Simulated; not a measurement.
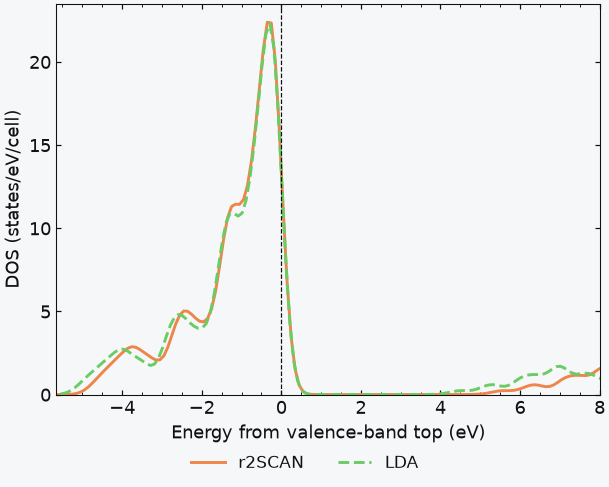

Total densities of states of InF$_{3}$, space group R-3c, 8 atoms in the primitive cell (a = 5.204 Å, c = 14.723 Å (hexagonal axes)), by two methods on the same cell. The DOS curves are built from the levels of the k mesh with Gaussians 0.55 eV wide, which also blur the band edges; ripples of that width can come from the mesh. Each is counted from its own valence-band top.

Q: How do the methods compare?

A: r2SCAN gives a gap of 5.08 eV and LDA gives a gap of 4.01 eV.

Settings. r2SCAN: built-in PAW, no spin polarisation, no spin-orbit coupling, 6×6×6 k mesh, 500 eV cutoff, Fermi-Dirac smearing of 0.05 eV. LDA: built-in PAW, no spin polarisation, no spin-orbit coupling, 6×6×6 k mesh, 420 eV cutoff, Fermi-Dirac smearing of 0.05 eV.

Gaps are the smallest over all k points computed. The cell is at −1 GPa in r2SCAN and −4 GPa in LDA. The PAW data sets were made with another functional. LDA, GGA and most meta-GGA functionals understate gaps. The cell comes from a database of computed structures, and whether it is the stable form of this composition wasn't checked.

Wall time of the runs with 8 atoms in the input: LDA band structure, 16 s on 4 threads of Intel Xeon at 2.5 GHz (Skylake/Cascade Lake); r2SCAN band structure, 20 s on 4 threads of Intel Xeon Platinum 8259CL (Skylake/Cascade Lake). The times give a sense of scale, and aren't a controlled comparison. The hosts were shared, so the times are rough. The program was a development build.
